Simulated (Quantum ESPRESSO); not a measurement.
# SnTe (Fm-3m) in Quantum ESPRESSO: equation of state, part 2 of 2

Quantum ESPRESSO 7.5. The steps go on from the part before.

## (3) Single point, PBEsol, 30.03 Å³/atom

Contents of pw.in:

```
&CONTROL
  calculation = 'scf'
  prefix = 'pwscf'
  outdir = './tmp'
  pseudo_dir = './pseudo'
  tprnfor = .true.
  tstress = .true.
  disk_io = 'nowf'
/
&SYSTEM
  ibrav = 0
  nat = 2
  ntyp = 2
  ecutwfc = 68
  ecutrho = 544
  nbnd = 16
  occupations = 'smearing'
  smearing = 'fd'
  degauss = 0.00367493
/
&ELECTRONS
  conv_thr = 4d-10
  electron_maxstep = 120
  mixing_beta = 0.5
/
ATOMIC_SPECIES
Te   127.6000 te_pbesol_v1.uspp.F.UPF
Sn   118.7100 sn_pbesol_v1.4.uspp.F.UPF
CELL_PARAMETERS angstrom
   0.0000000000    3.1082657258    3.1082657258
   3.1082657258    0.0000000000    3.1082657258
   3.1082657258    3.1082657258    0.0000000000
ATOMIC_POSITIONS crystal
Te     0.5000000000    0.5000000000    0.5000000000
Sn     0.0000000000    0.0000000000    0.0000000000
K_POINTS automatic
7 7 7 0 0 0
```

Potentials or basis: GBRV 1.5 PBEsol.

The run is started by

```bash
$ OMP_NUM_THREADS=1 mpirun -n 2 pw.x -nk 2 -in pw.in > pw.out
```

pw.out:

```text
This program is part of the open-source Quantum ESPRESSO suite
     for quantum simulation of materials; please cite
[... 6 lines left out ...]
     using ibrav=0 with symmetry is DISCOURAGED, use correct ibrav instead

     K-points division:     npool     =       2
     Subspace diagonalization in iterative solution of the eigenvalue problem:
     a serial algorithm will be used

     G-vector sticks info
     --------------------
     sticks:   dense  smooth     PW     G-vecs:    dense   smooth      PW
     Sum        2587    1285    379                87027    30731    4909

     Using Slab Decomposition

     bravais-lattice index     =            0
     lattice parameter (alat)  =       8.3068  a.u.
     unit-cell volume          =     405.3041 (a.u.)^3
     number of atoms/cell      =            2
     number of atomic types    =            2
     number of electrons       =        20.00
     number of Kohn-Sham states=           16
     kinetic-energy cutoff     =      68.0000  Ry
     charge density cutoff     =     544.0000  Ry
     scf convergence threshold =      4.0E-10
     mixing beta               =       0.5000
     number of iterations used =            8  plain     mixing
     Exchange-correlation= SLA  PW   PSX  PSC
                           (   1   4  10   8   0   0   0)

     celldm(1)=   8.306767  celldm(2)=   0.000000  celldm(3)=   0.000000
     celldm(4)=   0.000000  celldm(5)=   0.000000  celldm(6)=   0.000000

     crystal axes: (cart. coord. in units of alat)
               a(1) = (   0.000000   0.707107   0.707107 )
               a(2) = (   0.707107   0.000000   0.707107 )
               a(3) = (   0.707107   0.707107   0.000000 )

     reciprocal axes: (cart. coord. in units 2 pi/alat)
               b(1) = ( -0.707107  0.707107  0.707107 )
               b(2) = (  0.707107 -0.707107  0.707107 )
               b(3) = (  0.707107  0.707107 -0.707107 )

     PseudoPot. # 1 for Te read from file:
     te_pbesol_v1.uspp.F.UPF
     Pseudo is Ultrasoft + core correction, Zval =  6.0
     Generated by new atomic code, or converted to UPF format
     Using radial grid of  891 points,  5 beta functions with:
                l(1) =   0
                l(2) =   0
                l(3) =   1
                l(4) =   1
                l(5) =   2
     Q(r) pseudized with  6 coefficients,  rinner =    1.800   1.800   1.800
                                                       1.800   1.800

     PseudoPot. # 2 for Sn read from file:
     sn_pbesol_v1.4.uspp.F.UPF
     Pseudo is Ultrasoft + core correction, Zval = 14.0
     Generated by new atomic code, or converted to UPF format
     Using radial grid of  891 points,  6 beta functions with:
                l(1) =   0
                l(2) =   0
                l(3) =   1
                l(4) =   1
                l(5) =   2
                l(6) =   2
     Q(r) pseudized with  8 coefficients,  rinner =    1.350   1.350   1.350
                                                       1.350   1.350

     atomic species   valence    mass     pseudopotential
     Te                6.00   127.60000     Te( 1.00)
     Sn               14.00   118.71000     Sn( 1.00)

     48 Sym. Ops., with inversion, found

   Cartesian axes

     site n.     atom                  positions (alat units)
         1        Te     tau(   1) = (   0.7071068   0.7071068   0.7071068  )
         2        Sn     tau(   2) = (   0.0000000   0.0000000   0.0000000  )

     number of k points=    20  Fermi-Dirac smearing, width (Ry)=  0.0037
                       cart. coord. in units 2pi/alat
        k(    1) = (   0.0000000   0.0000000   0.0000000), wk =   0.0058309
        k(    2) = (   0.1010153   0.1010153  -0.1010153), wk =   0.0466472
        k(    3) = (   0.2020305   0.2020305  -0.2020305), wk =   0.0466472
        k(    4) = (   0.3030458   0.3030458  -0.3030458), wk =   0.0466472
        k(    5) = (   0.2020305  -0.0000000   0.0000000), wk =   0.0349854
        k(    6) = (   0.3030458   0.1010153  -0.1010153), wk =   0.1399417
[... 12 lines left out ...]
        k(   19) = (  -0.1010153  -0.5050763   0.7071068), wk =   0.1399417
        k(   20) = (   0.0000000  -0.4040610   0.6060915), wk =   0.1399417

     Dense  grid:    87027 G-vectors     FFT dimensions: (  64,  64,  64)

     Smooth grid:    30731 G-vectors     FFT dimensions: (  45,  45,  45)

     Initial potential from superposition of free atoms

     starting charge      18.9998, renormalised to      20.0000
     Starting wfcs are   13 randomized atomic wfcs +    3 random wfcs

     Self-consistent Calculation

     iteration #  1     ecut=    68.00 Ry     beta= 0.50
     Davidson diagonalization with overlap
     ethr =  1.00E-02,  avg # of iterations =  9.7

     total energy              =    -185.23865934 Ry
     estimated scf accuracy    <       0.62766111 Ry

     iteration #  2     ecut=    68.00 Ry     beta= 0.50
     Davidson diagonalization with overlap
     ethr =  3.14E-03,  avg # of iterations =  2.2
[... 43 lines left out ...]
     total energy              =    -185.39656510 Ry
     estimated scf accuracy    <       0.00000002 Ry

     iteration #  9     ecut=    68.00 Ry     beta= 0.50
     Davidson diagonalization with overlap
     ethr =  1.09E-10,  avg # of iterations =  2.0

     End of self-consistent calculation

          k = 0.0000 0.0000 0.0000 (  3839 PWs)   bands (ev):

   -13.2236 -13.2236 -13.2134 -13.2134 -13.2134  -4.5167   4.0645   6.3886
     6.3886   6.3886  12.1574  12.1574  12.1574  13.2248  13.2248  13.2248

          k = 0.1010 0.1010-0.1010 (  3795 PWs)   bands (ev):

   -13.2244 -13.2244 -13.2130 -13.2119 -13.2119  -4.3348   3.0606   6.4148
     6.4148   7.0789  11.1925  11.1925  11.2621  13.2553  13.6846  13.6846

          k = 0.2020 0.2020-0.2020 (  3828 PWs)   bands (ev):

   -13.2268 -13.2268 -13.2122 -13.2084 -13.2084  -3.8330   1.4602   6.5228
     6.5228   7.8449   9.8549   9.8549  10.0153  14.0243  14.9255  14.9255

          k = 0.3030 0.3030-0.3030 (  3825 PWs)   bands (ev):

   -13.2289 -13.2289 -13.2116 -13.2053 -13.2053  -3.2464   0.2412   6.6905
     6.6905   8.3528   8.9896   8.9896   9.0788  15.7894  16.8019  16.8019

          k = 0.2020-0.0000 0.0000 (  3831 PWs)   bands (ev):

   -13.2268 -13.2225 -13.2143 -13.2110 -13.2110  -4.2746   3.0340   5.9741
     5.9741   7.8066   9.7294  12.2254  12.2254  12.2411  14.4545  14.4546

          k = 0.3030 0.1010-0.1010 (  3831 PWs)   bands (ev):

   -13.2301 -13.2230 -13.2140 -13.2084 -13.2077  -3.8798   1.9473   5.7559
     5.9046   7.4112   9.7357  11.5456  11.5644  12.4383  15.4828  15.6934

          k = 0.4041 0.2020-0.2020 (  3818 PWs)   bands (ev):
[... 11 lines left out ...]
   -13.2280 -13.2280 -13.2112 -13.2075 -13.2065  -3.4936   1.0034   5.0796
     6.8211   8.2004   9.1334   9.1541  11.9397  14.1496  14.8271  17.5882

          k =-0.0000-0.2020 0.2020 (  3825 PWs)   bands (ev):

   -13.2266 -13.2249 -13.2127 -13.2107 -13.2090  -4.0449   2.1985   5.5197
     6.8447   8.0263   9.7499   9.7897  12.0746  13.5011  13.8016  15.4600

          k = 0.4041-0.0000 0.0000 (  3855 PWs)   bands (ev):

   -13.2356 -13.2201 -13.2163 -13.2054 -13.2054  -3.6195   2.0297   5.2305
     5.2305   5.7344  11.1530  11.5508  12.8610  12.8610  16.5149  17.1044

          k = 0.5051 0.1010-0.1010 (  3849 PWs)   bands (ev):

   -13.2388 -13.2206 -13.2157 -13.2036 -13.2028  -3.1606   1.3936   4.3393
     5.1038   5.4775  11.2945  12.3543  12.4624  13.1447  18.1434  18.2097

          k =-0.1010-0.5051 0.5051 (  3852 PWs)   bands (ev):

   -13.2374 -13.2234 -13.2123 -13.2047 -13.2027  -2.8309   0.7476   3.6783
     5.4089   6.0960  11.1851  11.3809  13.1472  13.6260  16.6044  17.1453

          k = 0.0000-0.4041 0.4041 (  3839 PWs)   bands (ev):

   -13.2326 -13.2265 -13.2081 -13.2081 -13.2050  -3.0224   0.6937   3.9033
     6.0972   7.0109   9.9838  10.4347  13.1965  15.2898  15.4018  15.5403

          k = 0.6061-0.0000 0.0000 (  3860 PWs)   bands (ev):

   -13.2441 -13.2181 -13.2180 -13.2008 -13.2008  -2.9130   1.8808   3.2866
     4.7478   4.7478  10.5828  13.6650  13.6650  14.6355  17.5706  18.9609

          k =-0.0000-0.6061 0.6061 (  3849 PWs)   bands (ev):

   -13.2433 -13.2194 -13.2165 -13.2013 -13.2007  -2.7587   1.5828   2.8659
     4.8530   5.1469  11.0652  12.8864  13.2432  14.9491  18.0993  18.4407

          k = 0.4041 0.2020 0.0000 (  3843 PWs)   bands (ev):

   -13.2333 -13.2234 -13.2136 -13.2058 -13.2056  -3.4385   1.3253   4.7334
     5.7072   6.9256  10.2253  11.1462  12.0135  13.3535  16.3002  17.1695

          k =-0.2020-0.4041 0.6061 (  3845 PWs)   bands (ev):

   -13.2347 -13.2251 -13.2107 -13.2068 -13.2031  -2.9624   0.6664   4.3517
     4.8730   7.5509   9.3003  11.9462  12.6915  13.8898  15.7620  17.6260

          k =-0.1010-0.5051 0.7071 (  3837 PWs)   bands (ev):

   -13.2405 -13.2211 -13.2147 -13.2038 -13.2008  -2.8296   1.2639   3.4544
     4.2346   6.3087  11.1610  11.6166  14.0230  14.0781  16.6532  18.5817

          k = 0.0000-0.4041 0.6061 (  3829 PWs)   bands (ev):

   -13.2381 -13.2234 -13.2108 -13.2072 -13.2008  -2.7294   0.9522   3.3880
     4.1549   7.3599   9.8109  12.7188  13.6959  14.0469  15.3121  18.7312

     the Fermi energy is     8.6520 ev

!    total energy              =    -185.39656511 Ry
     estimated scf accuracy    <          2.3E-11 Ry
     smearing contrib. (-TS)   =      -0.00000770 Ry
     internal energy E=F+TS    =    -185.39655741 Ry

     The total energy is F=E-TS. E is the sum of the following terms:
     one-electron contribution =     -68.99876023 Ry
     hartree contribution      =      46.65657911 Ry
     xc contribution           =     -56.92467378 Ry
     ewald contribution        =    -106.12970251 Ry

     convergence has been achieved in   9 iterations

     Forces acting on atoms (cartesian axes, Ry/au):

     atom    1 type  1   force =    -0.00000000   -0.00000000    0.00000000
     atom    2 type  2   force =     0.00000000    0.00000000   -0.00000000

     Total force =     0.000000     Total SCF correction =     0.000000

     Computing stress (Cartesian axis) and pressure

          total   stress  (Ry/bohr**3)                   (kbar)     P=       13.77
   0.00009361   0.00000000   0.00000000           13.77        0.00        0.00
   0.00000000   0.00009361   0.00000000            0.00       13.77        0.00
   0.00000000   0.00000000   0.00009361            0.00        0.00       13.77

=------------------------------------------------------------------------------=
   JOB DONE.
=------------------------------------------------------------------------------=
```

Wall time 17 s (2 MPI ranks of Arm Neoverse V2, shared host); peak memory 0.44 GiB.

Results:

* Free energy: -2522.4488 eV
* Pressure: 1.4 GPa
* Band gap on the k mesh: 0.64 eV, direct

Caveat: spin-orbit coupling is left out, which moves the levels of the heavy elements; an odd mesh through Γ misses points on the zone boundary, where band edges often lie.

## (4) Single point, PBEsol, 30.66 Å³/atom

pw.in: that of step 3 with these lines changed.

```diff
@@ -29,5 +29,5 @@
 CELL_PARAMETERS angstrom
-   0.0000000000    3.1082657258    3.1082657258
-   3.1082657258    0.0000000000    3.1082657258
-   3.1082657258    3.1082657258    0.0000000000
+   0.0000000000    3.1297027185    3.1297027185
+   3.1297027185    0.0000000000    3.1297027185
+   3.1297027185    3.1297027185    0.0000000000
 ATOMIC_POSITIONS crystal
```

The run is started by

```bash
$ OMP_NUM_THREADS=1 mpirun -n 2 pw.x -nk 2 -in pw.in > pw.out
```

Wall time 18 s (2 MPI ranks of Arm Neoverse V2, shared host); peak memory 0.44 GiB.

The run converged. Its results:

- Free energy: -2522.4561 eV
- Pressure: 0.3 GPa
- Band gap on the k mesh: 0.68 eV, direct

Caveat: spin-orbit coupling is left out, which moves the levels of the heavy elements; an odd mesh through Γ misses points on the zone boundary, where band edges often lie.

## (5) Single point, PBEsol, 31.28 Å³/atom

pw.in: that of step 4 with these lines changed.

```diff
@@ -29,5 +29,5 @@
 CELL_PARAMETERS angstrom
-   0.0000000000    3.1297027185    3.1297027185
-   3.1297027185    0.0000000000    3.1297027185
-   3.1297027185    3.1297027185    0.0000000000
+   0.0000000000    3.1508500000    3.1508500000
+   3.1508500000    0.0000000000    3.1508500000
+   3.1508500000    3.1508500000    0.0000000000
 ATOMIC_POSITIONS crystal
```

The run is started by

```bash
$ OMP_NUM_THREADS=1 mpirun -n 2 pw.x -nk 2 -in pw.in > pw.out
```

Run time: 17 s. Hardware: 2 MPI ranks of Arm Neoverse V2, shared host; peak memory 0.46 GiB.

Results (log left out):

```
Free energy            : -2522.4556 eV
Pressure               : -0.6 GPa
Band gap on the k mesh : 0.69 eV, direct
```

Caveat: spin-orbit coupling is left out, which moves the levels of the heavy elements; an odd mesh through Γ misses points on the zone boundary, where band edges often lie.

## (6) Single point, PBEsol, 31.91 Å³/atom

pw.in: that of step 5 with these lines changed.

```diff
@@ -29,5 +29,5 @@
 CELL_PARAMETERS angstrom
-   0.0000000000    3.1508500000    3.1508500000
-   3.1508500000    0.0000000000    3.1508500000
-   3.1508500000    3.1508500000    0.0000000000
+   0.0000000000    3.1717171644    3.1717171644
+   3.1717171644    0.0000000000    3.1717171644
+   3.1717171644    3.1717171644    0.0000000000
 ATOMIC_POSITIONS crystal
```

Potentials or basis: GBRV 1.5 PBEsol.

The run is started by

```bash
$ OMP_NUM_THREADS=1 mpirun -n 2 pw.x -nk 2 -in pw.in > pw.out
```

It took 17 s on 2 MPI ranks of Arm Neoverse V2, shared host; peak memory 0.46 GiB.

Results (log left out):

| Item | Value |
| --- | --- |
| Free energy | -2522.4482 eV |
| Pressure | -1.5 GPa |
| Band gap on the k mesh | 0.67 eV, direct |

Caveat: spin-orbit coupling is left out, which moves the levels of the heavy elements; an odd mesh through Γ misses points on the zone boundary, where band edges often lie.

## (7) Single point, PBEsol, 32.53 Å³/atom

pw.in: that of step 6 with these lines changed.

```diff
@@ -29,5 +29,5 @@
 CELL_PARAMETERS angstrom
-   0.0000000000    3.1717171644    3.1717171644
-   3.1717171644    0.0000000000    3.1717171644
-   3.1717171644    3.1717171644    0.0000000000
+   0.0000000000    3.1923133075    3.1923133075
+   3.1923133075    0.0000000000    3.1923133075
+   3.1923133075    3.1923133075    0.0000000000
 ATOMIC_POSITIONS crystal
```

The run is started by

```bash
$ OMP_NUM_THREADS=1 mpirun -n 2 pw.x -nk 2 -in pw.in > pw.out
```

Wall time 18 s (2 MPI ranks of Arm Neoverse V2, shared host); peak memory 0.46 GiB.

Results (log left out):

```yaml
Free_energy: -2522.4345 eV
Pressure: -2.2 GPa
Band_gap_on_the_k_mesh: 0.67 eV, direct
```

Caveat: spin-orbit coupling is left out, which moves the levels of the heavy elements; an odd mesh through Γ misses points on the zone boundary, where band edges often lie.

## (8) Single point, PBEsol, 33.16 Å³/atom

pw.in: that of step 7 with these lines changed.

```diff
@@ -29,5 +29,5 @@
 CELL_PARAMETERS angstrom
-   0.0000000000    3.1923133075    3.1923133075
-   3.1923133075    0.0000000000    3.1923133075
-   3.1923133075    3.1923133075    0.0000000000
+   0.0000000000    3.2126470615    3.2126470615
+   3.2126470615    0.0000000000    3.2126470615
+   3.2126470615    3.2126470615    0.0000000000
 ATOMIC_POSITIONS crystal
```

The run is started by

```bash
$ OMP_NUM_THREADS=1 mpirun -n 2 pw.x -nk 2 -in pw.in > pw.out
```

It took 19 s on 2 MPI ranks of Arm Neoverse V2, shared host; peak memory 0.48 GiB.

It converged, with:

```
Free energy            : -2522.4151 eV
Pressure               : -2.9 GPa
Band gap on the k mesh : 0.67 eV, direct
```

Caveat: spin-orbit coupling is left out, which moves the levels of the heavy elements; an odd mesh through Γ misses points on the zone boundary, where band edges often lie.

## (9) Equation of state, PBEsol

Potentials or basis: GBRV 1.5 PBEsol.

No new run: the results of the series are fitted here.

What came out:

* Equilibrium volume: 30.93 Å³/atom
* Bulk modulus: 47 GPa
* Pressure derivative of the bulk modulus: 4.5

Energy against volume, from the lowest point:
```csv
volume (Å³/atom),energy (meV/atom)
29.404,11.69
30.030,3.66
30.656,0.00
31.281,0.24
31.907,3.97
32.532,10.82
33.158,20.48
```

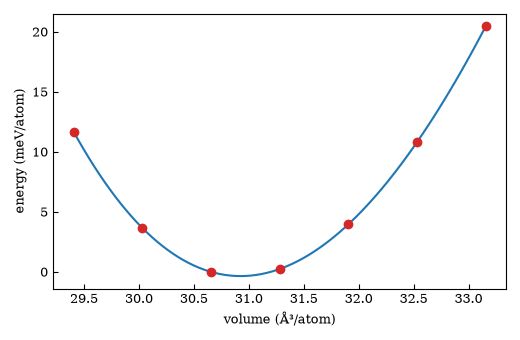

The points and the Birch-Murnaghan fit.
